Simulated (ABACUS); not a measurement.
Re: geometry relaxation (part 4 of 4)

Re (2 atoms in the cell); Kohn-Sham DFT of a periodic cell, PBE, PseudoDojo NC SR 0.5 PBE standard, no spin polarisation (ABACUS 3.10.1); cutoff 1360.57 eV, 10×10×6 k-mesh, fermi-dirac of 0.05 eV. The structure derives from an entry of the Crystallography Open Database. The settings are looser than a standard set-up, so the numbers are not reference values.

Geometry of the input (Å; fractional positions):
```
2.7608  0.0000  0.0000
-1.3804  2.3909  0.0000
0.0000  0.0000  4.4582
Re 0.6667  0.3333  0.7500
Re 0.3333  0.6667  0.2500
```

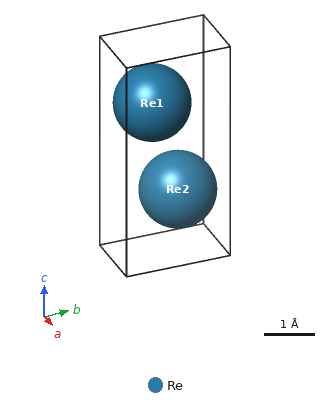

Fig. 1: The geometry at step 4 of the log (spheres-only view of the cell of the calculation, seen slightly off an axis; atoms are numbered from 1 in the order of the input).

The program's output, continued:
```
----------------------------------------------------------
 E_KohnSham     -346.8668752253      -4719.3659505191
 E_Harris       -346.8754152943      -4719.4821441192
 E_Fermi        1.8457929051         25.1133008373
----------------------------------------------------------

[... 3 further cycles ...]
 LCAO ALGORITHM --------------- ION=   8  ELEC=   5--------------------------------

 Density error is 0.000000018567
----------------------------------------------------------
     Energy           Rydberg                 eV
----------------------------------------------------------
 E_KohnSham     -346.8668753661      -4719.3659524345
 E_KS(sigma->0) -346.8663860749      -4719.3592952868
 E_Harris       -346.8668752881      -4719.3659513733
 E_band         -8.0258942376        -109.1978931774
 E_one_elec     -40.1046174481       -545.6513134039
 E_Hartree      41.8385854272        569.2431580695
 E_xc           -69.8822841995       -950.7972543690
 E_Ewald        -278.7175805634      -3792.1472284358
 E_entropy(-TS) -0.0009785823        -0.0133142954
 E_descf        0.0000000000         0.0000000000
 E_exx          0.0000000000         0.0000000000
 E_Fermi        1.8455918248         25.1105649994
----------------------------------------------------------

 charge density convergence is achieved
 final etot is -4719.36595243454 eV
 EFERMI = 25.11056499939 eV

 STATE ENERGY(eV) AND OCCUPATIONS    NSPIN == 1
 1/56 kpoint (Cartesian) = 0.00000 0.00000 0.00000 (847 pws)
       1     -54.002772       0.003333
       2     -53.867180       0.003333
       3     -16.842431       0.003333
       4     -15.788284       0.003333
       5     -15.788284       0.003333
       6     -15.590916       0.003333
       7     -15.590916       0.003333
       8     -15.537807       0.003333
       9      13.946481       0.003333
      10      17.555699       0.003333
      11      22.999774       0.003333
      12      22.999774       0.003333
      13      23.353770       0.003333
      14      23.994421       0.003333
      15      23.994421       0.003333
      16      24.731108       0.003332
      17      24.731108       0.003332
      18      28.271173       0.000000
      19      28.271173       0.000000

 2/56 kpoint (Cartesian) = -0.03570 0.02061 0.00000 (842 pws)
       1     -53.993384       0.020000
       2     -53.863686       0.020000
       3     -16.809055       0.020000
       4     -15.873186       0.020000
       5     -15.816306       0.020000
       6     -15.679867       0.020000
       7     -15.602039       0.020000
       8     -15.556477       0.020000
       9      14.344670       0.020000
      10      17.934311       0.020000
      11      22.324830       0.020000
      12      23.404254       0.020000
      13      23.687186       0.020000
      14      23.970431       0.020000
      15      24.220179       0.020000
      16      24.368292       0.020000
      17      24.419660       0.020000
      18      27.120497       0.000000
      19      28.462814       0.000000

 3/56 kpoint (Cartesian) = -0.07140 0.04122 0.00000 (837 pws)
       1     -53.968029       0.020000
       2     -53.855303       0.020000
       3     -16.710101       0.020000
       4     -16.093912       0.020000
       5     -15.903834       0.020000
       6     -15.885900       0.020000
       7     -15.633647       0.020000
       8     -15.612753       0.020000
       9      15.433560       0.020000
      10      18.802392       0.020000
      11      21.599625       0.020000
      12      22.566178       0.020000
      13      23.108982       0.020000
      14      23.746251       0.020000
      15      24.572211       0.020000
      16      24.939255       0.019370
      17      25.431011       0.000033
      18      25.506349       0.000007
      19      28.825617       0.000000

 4/56 kpoint (Cartesian) = -0.10710 0.06184 0.00000 (833 pws)
       1     -53.934407       0.020000
       2     -53.847242       0.020000
       3     -16.559734       0.020000
       4     -16.361926       0.020000
       5     -16.163036       0.020000
       6     -15.966248       0.020000
       7     -15.704814       0.020000
       8     -15.675621       0.020000
       9      16.859119       0.020000
      10      19.021257       0.020000
      11      20.704184       0.020000
      12      22.022611       0.020000
      13      23.076411       0.020000
      14      23.083558       0.020000
      15      24.568836       0.020000
      16      26.286876       0.000000
      17      26.463537       0.000000
      18      26.964569       0.000000
      19      29.117699       0.000000

 5/56 kpoint (Cartesian) = -0.14281 0.08245 0.00000 (837 pws)
       1     -53.903609       0.020000
       2     -53.844165       0.020000
       3     -16.573598       0.020000
       4     -16.396984       0.020000
       5     -16.355940       0.020000
       6     -16.027518       0.020000
       7     -15.817505       0.020000
       8     -15.710794       0.020000
       9      17.936634       0.020000
      10      18.592248       0.020000
      11      19.535226       0.020000
      12      22.614046       0.020000
      13      22.962950       0.020000
      14      24.027266       0.020000
      15      24.388847       0.020000
      16      27.928448       0.000000
      17      28.498539       0.000000
      18      28.853525       0.000000
      19      29.279485       0.000000

 6/56 kpoint (Cartesian) = 0.17851 0.30918 0.00000 (841 pws)
       1     -53.889862       0.010000
       2     -53.844601       0.010000
       3     -16.655599       0.010000
       4     -16.424588       0.010000
       5     -16.311137       0.010000
       6     -16.050101       0.010000
       7     -15.883731       0.010000
       8     -15.724383       0.010000
       9      18.312666       0.010000
      10      18.334577       0.010000
      11      19.152410       0.010000
      12      22.451214       0.010000
      13      23.843487       0.010000
      14      24.029631       0.010000
      15      24.477593       0.010000
      16      28.604114       0.000000
      17      29.206961       0.000000
      18      29.328697       0.000000
      19      32.005840       0.000000

[... levels at 50 further k points ...]

 correction force for each atom along direction 1 is 0.000000
 correction force for each atom along direction 2 is 0.000000
 correction force for each atom along direction 3 is -0.000000
------------------------------------------------------------------------------------------
 TOTAL-FORCE (eV/Angstrom)
------------------------------------------------------------------------------------------
                       Re1         0.0000000000         0.0000000000         0.0000000000
                       Re2         0.0000000000         0.0000000000         0.0000000000
------------------------------------------------------------------------------------------

----------------------------------------------------------------
 TOTAL-STRESS (KBAR)
----------------------------------------------------------------
         0.1174483576        -0.0000000000        -0.0000000000
         0.0000000000         0.1174483576         0.0000000000
         0.0000000000        -0.0000000000         0.0527252578
----------------------------------------------------------------
 TOTAL-PRESSURE: 0.095874 KBAR

 Largest gradient in force is 0.000000 eV/A.
 Threshold is 0.005000 eV/A.

 Largest gradient in stress is 0.117448 kbar.
 Threshold is 0.200000 kbar.

 Relaxation is converged!

 --------------------------------------------
 !FINAL_ETOT_IS -4719.3659524345403042 eV
 --------------------------------------------
```

File mulliken.txt:
```
 7
CALCULATE THE MULLIkEN ANALYSIS FOR EACH ATOM
 Total charge:	30
Decomposed Mulliken populations
0                             Zeta of Re              Spin 1
s                                      0              2.0030
s                                      1              1.0664
SUM OVER M+Zeta                                       3.0694

pz                                     0              1.9986
px                                     0              1.9986
py                                     0              1.9989
SUM OVER M                                            5.9961
SUM OVER M+Zeta                                       5.9961

dz^2                                   0              1.1687
dxz                                    0              1.2490
dyz                                    0              1.1446
dx^2-y^2                               0              1.0316
dxy                                    0              1.3405
SUM OVER M                                            5.9345
SUM OVER M+Zeta                                       5.9345

SUM OVER M+Zeta+L                                    15.0000

Total Charge on atom:                 Re             15.0000


1                             Zeta of Re              Spin 1
s                                      0              2.0030
s                                      1              1.0664
SUM OVER M+Zeta                                       3.0694

pz                                     0              1.9986
px                                     0              1.9986
py                                     0              1.9989
SUM OVER M                                            5.9961
SUM OVER M+Zeta                                       5.9961

dz^2                                   0              1.1687
dxz                                    0              1.2490
dyz                                    0              1.1446
dx^2-y^2                               0              1.0316
dxy                                    0              1.3405
SUM OVER M                                            5.9345
SUM OVER M+Zeta                                       5.9345

SUM OVER M+Zeta+L                                    15.0000

Total Charge on atom:                 Re             15.0000
```

Trajectory as extended XYZ (Å, eV, eV/Å), 8 frames, from step=0 to step=7:
```
2
Lattice="2.7608 0.0000 0.0000 -1.3804 2.3909 0.0000 0.0000 0.0000 4.4582" Properties=species:S:1:pos:R:3:forces:R:3 step=0 energy=-4719.33868 pressure_GPa=7.62
Re    1.3804    0.7970    3.3436    0.0000   0.0000   0.0000
Re    0.0000    1.5939    1.1145    0.0000   0.0000   0.0000
2
Lattice="2.8948 0.0000 0.0000 -1.4474 2.5070 0.0000 0.0000 0.0000 4.4936" Properties=species:S:1:pos:R:3:forces:R:3 step=1 energy=-4719.14980 pressure_GPa=-24.40
Re    1.4474    0.8357    3.3702    0.0000   0.0000   0.0000
Re    0.0000    1.6713    1.1234    0.0000   0.0000   0.0000
2
Lattice="2.7926 0.0000 0.0000 -1.3963 2.4185 0.0000 0.0000 0.0000 4.4666" Properties=species:S:1:pos:R:3:forces:R:3 step=2 energy=-4719.36013 pressure_GPa=-1.77
Re    1.3963    0.8062    3.3500    0.0000   0.0000   0.0000
Re    0.0000    1.6123    1.1167    0.0000   0.0000   0.0000
2
Lattice="2.7926 0.0000 0.0000 -1.3963 2.4185 0.0000 0.0000 0.0000 4.4666" Properties=species:S:1:pos:R:3:forces:R:3 step=3 energy=-4719.36013 pressure_GPa=-1.77
Re    1.3963    0.8062    3.3500    0.0000   0.0000   0.0000
Re    0.0000    1.6123    1.1167    0.0000   0.0000   0.0000
2
Lattice="2.8140 0.0000 0.0000 -1.4070 2.4370 0.0000 0.0000 -0.0000 4.3731" Properties=species:S:1:pos:R:3:forces:R:3 step=4 energy=-4719.35969 pressure_GPa=0.97
Re    1.4070    0.8123    3.2798    0.0000   0.0000   0.0000
Re    0.0000    1.6247    1.0933    0.0000   0.0000   0.0000
2
Lattice="2.8030 -0.0000 0.0000 -1.4015 2.4275 0.0000 0.0000 -0.0000 4.4213" Properties=species:S:1:pos:R:3:forces:R:3 step=5 energy=-4719.36585 pressure_GPa=-0.57
Re    1.4015    0.8092    3.3160    0.0000   0.0000   0.0000
Re    0.0000    1.6183    1.1053    0.0000   0.0000   0.0000
2
Lattice="2.7958 -0.0000 -0.0000 -1.3979 2.4213 0.0000 -0.0000 -0.0000 4.4179" Properties=species:S:1:pos:R:3:forces:R:3 step=6 energy=-4719.36529 pressure_GPa=1.57
Re    1.3979    0.8071    3.3134    0.0000   0.0000   0.0000
Re    0.0000    1.6142    1.1045    0.0000   0.0000   0.0000
2
Lattice="2.8010 -0.0000 -0.0000 -1.4005 2.4258 0.0000 -0.0000 -0.0000 4.4204" Properties=species:S:1:pos:R:3:forces:R:3 step=7 energy=-4719.36595 pressure_GPa=0.01
Re    1.4005    0.8086    3.3153    0.0000   0.0000   0.0000
Re    0.0000    1.6172    1.1051    0.0000   0.0000   0.0000
```

Results in brief:

```tsv
quantity	value
outcome	converged
space group (tolerance 0.01 Å)	P6₃/mmc (194)
electrons treated	30
free energy	−4719.3660 eV
Fermi energy	25.111 eV
pressure	0.01 GPa
final volume	30.03 Å³
largest force (length of the vector) at the end	under 0.001 eV/Å
final cell	a = 2.801 Å, b = 2.801 Å, c = 4.420 Å, α = 90.00°, β = 90.00°, γ = 120.00°
hardware	4 threads of Intel Xeon (Sapphire Rapids), 16 GiB of memory available, shared host
wall time	23 s (CPU time 89 s)
peak memory	0.36 GiB
```

Notes:

The settings depart from the standard set-up of this series, which can bear on the numbers. Points of doubt noted for this run: home made orbitals. Spin–orbit coupling is left out, which matters for Re.
